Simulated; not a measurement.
Al$_{2}$O$_{3}$

Input file:

```
crystal:
  lattice:
    - [4.5925858775, 0.0, 0.0]
    - [0.0, 9.5731209242, 0.0]
    - [0.0, 0.0, 2.9745878627]
  atoms:
    - { symbol: Al, position: [0.4138788218, 0.3309999354, 0.4899145692] }
    - { symbol: Al, position: [0.5861211782, 0.6690000646, 0.5100854308] }
    - { symbol: Al, position: [0.9138788218, 0.1690000646, -0.0100854308] }
    - { symbol: Al, position: [0.0861211782, 0.8309999354, 0.0100854308] }
    - { symbol: O, position: [0.7315553874, 0.2226862106, 0.4900723232] }
    - { symbol: O, position: [0.0, 0.0, 0.0] }
    - { symbol: O, position: [0.7684446126, 0.7226862106, 0.0099276768] }
    - { symbol: O, position: [0.2315553874, 0.2773137894, -0.0099276768] }
    - { symbol: O, position: [0.2684446126, 0.7773137894, 0.5099276768] }
    - { symbol: O, position: [0.5, 0.5, 0.5] }
basis:
  ecutwfc: 420
kpoints:
  mp_grid: { grid: [6, 4, 8] }
hamiltonian:
  xc: lda
scf:
  occupations: { method: gaussian, width: 0.05 }
output:
  forces: true
  stress: true
  eigenvalues: true
  write_density: true
  write_potential: true
  elf: true
  volumetric_format: npy
```

Run with:

```sh
dft run input.yaml --threads 2 --pin off --max-ram 5120MiB --backend cpu --events-out ev --progress --plain --runs-dir out
```

Below, planes, directions and counts refer to the conventional cell (a = 2.97 Å, b = 9.57 Å, c = 5.47 Å, α = 90.00°, β = 122.93°, γ = 90.00°).

Space group P2₁/c; a cell that goes back to a database of computed crystals (as listed there, or changed since), not necessarily the ambient phase.

Theory: DFT LDA, scalar-relativistic, plane waves, PAW.

**What can the converged valence pseudo-density and electron localisation function tell about the bonding?**

Al–O (1.67 Å): the density is about 0.93 e/Å³ at the midpoint; the ELF peaks at about 0.85 in the valence shell of O, 0.7 Å from its nucleus, and is about 0.80 at the midpoint.
Al–O (1.79 Å): ρ is about 0.73 e/Å³ halfway; the ELF peaks at about 0.85 in the valence shell of O, 0.7 Å from its nucleus, and is about 0.85 at the midpoint.

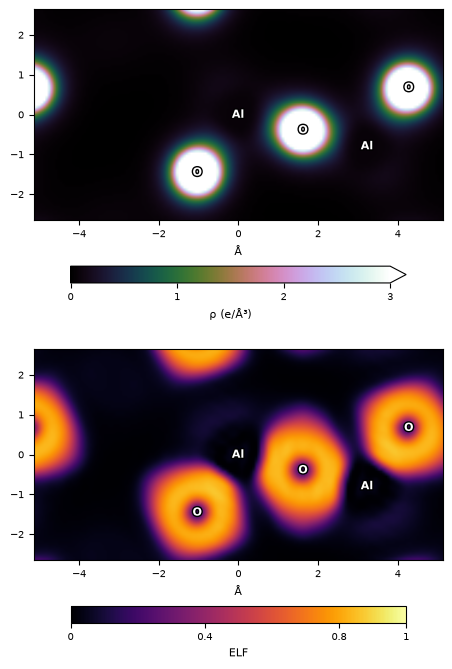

Computed valence pseudo-density and electron localisation function on the (101̄) plane of the conventional cell, in this order. 

The density is the valence pseudo-density of a PAW calculation; it isn't the true density close to the nuclei.

Timing: a run of the LDA single point behind this (10 atoms in its input) took 13 s (wall time) on 2 threads of Intel Xeon Platinum 8488C (Sapphire Rapids), with a peak memory of 0.58 GiB. The host was shared, and the program was a development build.
